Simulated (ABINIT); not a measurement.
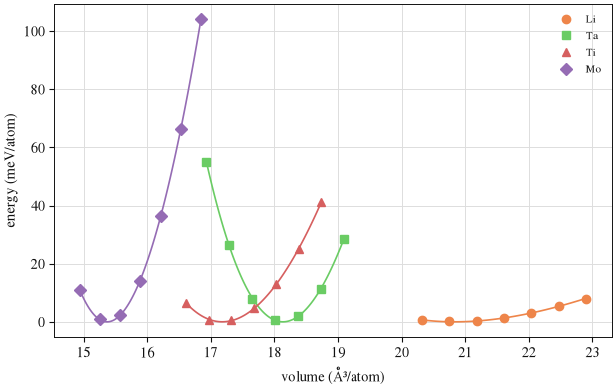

Caption: Energy against volume, with one curve for each element, for Li, Mo, Ta and Ti (all in space group Im-3m (No. 229)).

Settings that differ: Li: wave cutoff 408 eV, k mesh 11×11×11; Ta: wave cutoff 517 eV, k mesh 11×11×11; Ti: wave cutoff 408 eV, k mesh 11×11×11; Mo: wave cutoff 408 eV, k mesh 12×12×12.

The fitted equilibrium volumes, smallest first, are Mo 15.370, Ti 17.179, Ta 18.133, Li 20.831 Å³/atom. The fitted bulk moduli, smallest first, are Li 16.0, Ti 105.2, Ta 196.7, Mo 277.5 GPa.

Calculation (ABINIT 10.8.3): plane-wave DFT, no spin polarisation; energies at scaled volumes of the given cell, shape and fractions fixed, counted from the fit's minimum, third-order Birch-Murnaghan fit. Level: revPBE with D4.

- occupations: Fermi–Dirac
- smearing width: 0.05 eV
- potentials: JTH PAW PBE v2.0

Limits of the calculation: pressures at fixed basis lie under the slope of the energies.

Cost: 4 timed runs behind this (revPBE+D4 equation of state) took 30 to 84 s of wall time each, on one thread of various Arm Neoverse and Intel Xeon processors. The hosts were shared with other jobs, which can slow a run.
